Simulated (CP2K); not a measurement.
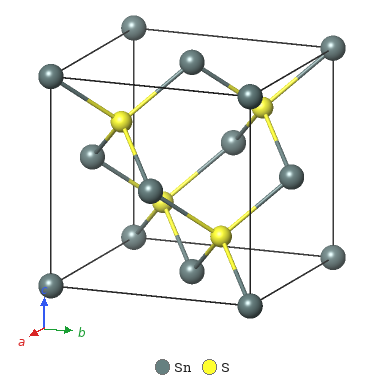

System: SnS, space group F-43m (No. 216). The picture shows the conventional cell.

Structure:
```
Sn S
1.0
     4.61761    0.00000    0.00000
     2.30880    3.99897    0.00000
     2.30880    1.33299    3.77026
Sn S
1 1
Direct
  0.00000 0.00000 0.00000
  0.25000 0.25000 0.25000
```

Method: DFT in Gaussian orbitals with a plane-wave density, no spin polarisation; energies at scaled volumes of the given cell, shape and fractions fixed, counted from the fit's minimum, third-order Birch-Murnaghan fit (CP2K 2026.2). Level: PBE.

k mesh 7×7×7; occupations Fermi–Dirac; smearing width 0.05 eV; potentials GTH PBE with UZH TZVP basis; density cutoff 6123 eV; program settings ngrids 4, basis sets Sn TZVP-MOLOPT-PBE-GTH-q4, basis sets S TZVP-MOLOPT-PBE-GTH-q6, cutoff ry 450 Ry, rel cutoff ry 60 Ry.

What does the calculation give for the energy and pressure against volume? The volume takes the values 32.72, 33.42, 34.11, 34.81, 35.51, 36.20, 36.90 Å³/atom.

A third-order Birch–Murnaghan fit gives V0 = 35.42 Å³/atom, B0 = 34.1 GPa and B′ = 3.5. The energy is 24.56 meV/atom at volume 32.72 Å³/atom and 6.19 meV/atom at 36.90 Å³/atom; the lowest computed point is at volume 35.51 Å³/atom (0.02 meV/atom). The pressure falls from 3.08 GPa at volume 32.72 Å³/atom to −1.29 GPa at 36.90 Å³/atom, and changes sign near 35.42 Å³/atom.

| volume (Å³/atom) | energy (meV/atom) | pressure (GPa) |
| --- | --- | --- |
| 32.72 | 24.56 | 3.08 |
| 33.42 | 13.11 | 2.19 |
| 34.11 | 5.40 | 1.37 |
| 34.81 | 1.13 | 0.61 |
| 35.51 | 0.02 | −0.09 |
| 36.20 | 1.80 | −0.72 |
| 36.90 | 6.19 | −1.29 |

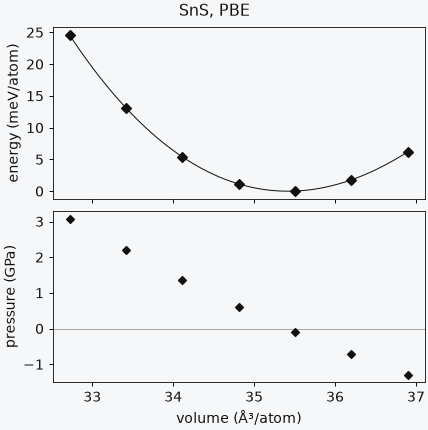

Time and hardware: the PBE equation of state behind this (2 atoms in its input) needed 79 s on one thread of AMD EPYC 7R13 (Zen 3). The host was shared, so the time is rough.
